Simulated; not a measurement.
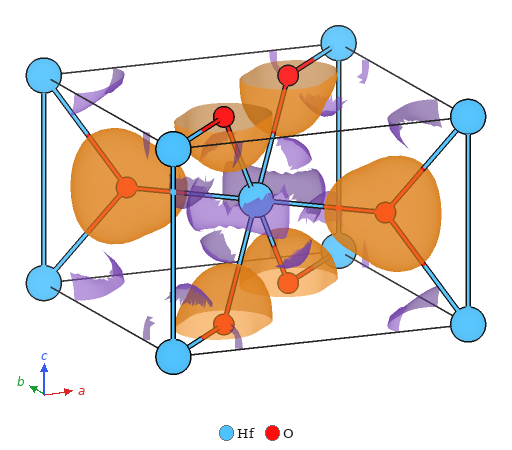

The picture shows: HfO2. Bonding charge density, ρ(crystal) − Σ ρ(neutral atoms): orange surfaces at +0.1 and purple ones at −0.1 e/Å³, in the conventional cell seen slightly off an axis (the regions close to the nuclei are left out). Cores are masked to 1.0 Å (Hf) and 0.6 Å (O).

Space group P4_2/mnm; the calculation finds a residual pressure of about 9 GPa at this fixed cell. This isn't the usual form at ambient conditions. The cell comes from a database of computed structures, not from a measurement.

Method: DFT PBE, scalar-relativistic, plane waves, PAW.

The plotted fields are those of the smooth pseudo-waves, so they aren't physical inside the PAW spheres.

Where does charge go when the atoms form this crystal?

Hf–O (2.08 Å): Δρ is +0.05 e/Å³ at the midpoint (close to a masked core, so read it with care).
Hf–Hf (3.21 Å): Δρ is −0.02 e/Å³ at the midpoint.
Over the whole cell, outside the masked cores, the largest gain lies at the edge of the masked core of O, and the largest loss lies at the edge of the masked core of Hf.
In all about 0.34 e an atom is rearranged against the free atoms.
Bader charges: Hf +2.66 and O −1.33 e.

Does the calculation give a gap?

It is gapped, with a Kohn–Sham gap of 4.0 eV on the k-point mesh.

Run time: 45 s on 2 threads of Intel(R) Xeon(R) Platinum 8259CL CPU @ 2.50GHz (Skylake/Cascade Lake), with other jobs on the host, peak memory 0.54 GiB.
